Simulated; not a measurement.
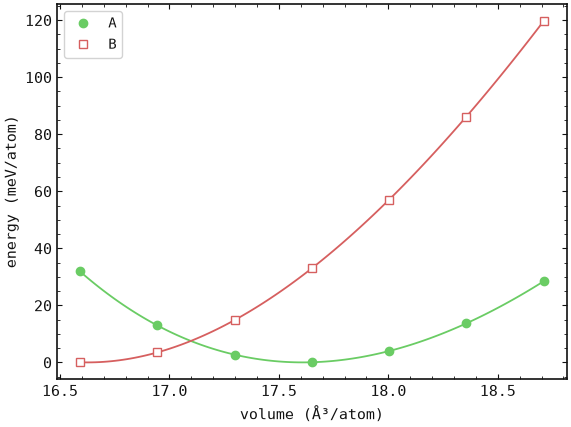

The figure compares two calculations of the energy against volume, each curve from its own zero. The first is for Au, space group Cmcm (No. 63).

The cell holds 2 atoms.

How it was computed, with an electronic-structure code: all-electron LAPW DFT, no spin polarisation; energies at scaled volumes of the given cell, shape and fractions fixed, counted from the fit's minimum, third-order Birch-Murnaghan fit. Level: LDA.

```tsv
setting	value
k mesh	11×11×6
occupations	Fermi–Dirac
smearing width	0.05 eV
potentials	all electron LAPW, scalar relativistic
program settings	basis error eV/atom 0.001
```

In the second, the level changes from LDA to r2SCAN.

Which of A and B is the second calculation, and what did the change do?

A. The equilibrium volume rises from 16.63 to 17.61 Å³/atom (+5.9 %) and the bulk modulus falls from 192 to 152 GPa (−21 %).

For LDA, limits of the calculation: the fit and the printed pressures may not fully agree, or the minimum may lie near the end of the range; spin-orbit coupling left out, heavy elements; the atomic fractions, and in a volume scan the shape, are frozen while scaling, which makes layered, chain and framework solids too stiff.

For r2SCAN, limits of the calculation: spin-orbit coupling left out, heavy elements; the atomic fractions, and in a volume scan the shape, are frozen while scaling, which makes layered, chain and framework solids too stiff.

V0 and the bulk modulus come from third-order Birch–Murnaghan fits.

Wall time of the runs with 2 atoms in the input: LDA equation of state, 13 min; r2SCAN equation of state, 15 min. They ran on one thread of Intel Xeon at 2.5 GHz (Skylake/Cascade Lake). The times give a sense of scale, and aren't a controlled comparison. The hosts were shared with other jobs. The program was a development build.
